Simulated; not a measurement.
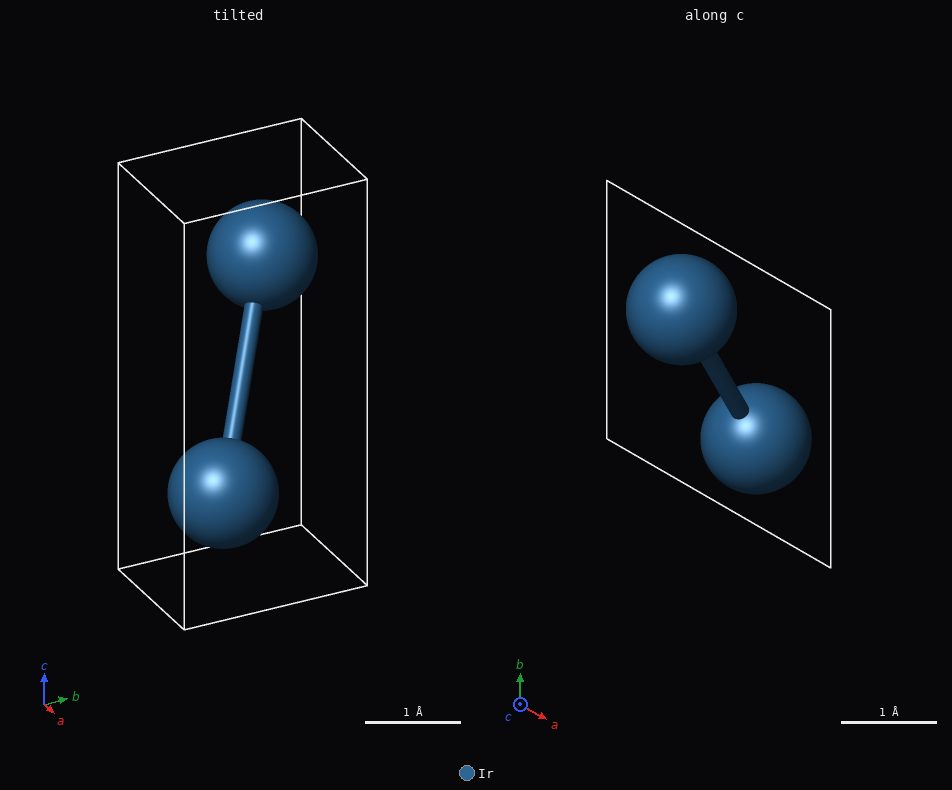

Shown here is a ball-and-stick view of the crystal, taken slightly off an axis and along the c axis. The parallelepiped is the conventional unit cell.

The cell is given by a = 2.72 Å, b = 2.72 Å, c = 4.41 Å, α = 90.00°, β = 90.00°, γ = 120.00°.

Contacts drawn as bonds: Ir–Ir up to 3.03 Å (cut-off distances).

Q: How many atoms are there in one cell?

A: 2 (iridium), counting shared atoms by their share.

Q: What space-group symmetry does the structure have?

A: P6_3/mmc (No. 194), with Ir on 2d.

Q: Which textbook structure type do you recognise?

A: Hexagonal close-packed (Mg type).

Q: What is the topology of the bonding, in broad terms?

A: The bonds build a three-dimensional framework.

It derives from a structure listed in the Materials Project, with elements exchanged, so it need not be a known form of the compound. It is drawn as it came out of a relaxation with DFT PBEsol, scalar-relativistic, plane waves, PAW.

Timing: the PBEsol cell relaxation behind this (6 atoms in its input) took 95 s (wall time) on one thread of Intel Xeon Platinum 8375C (Ice Lake), with a peak memory of 0.65 GiB. The host was shared, so the time is rough. The program was a development build.
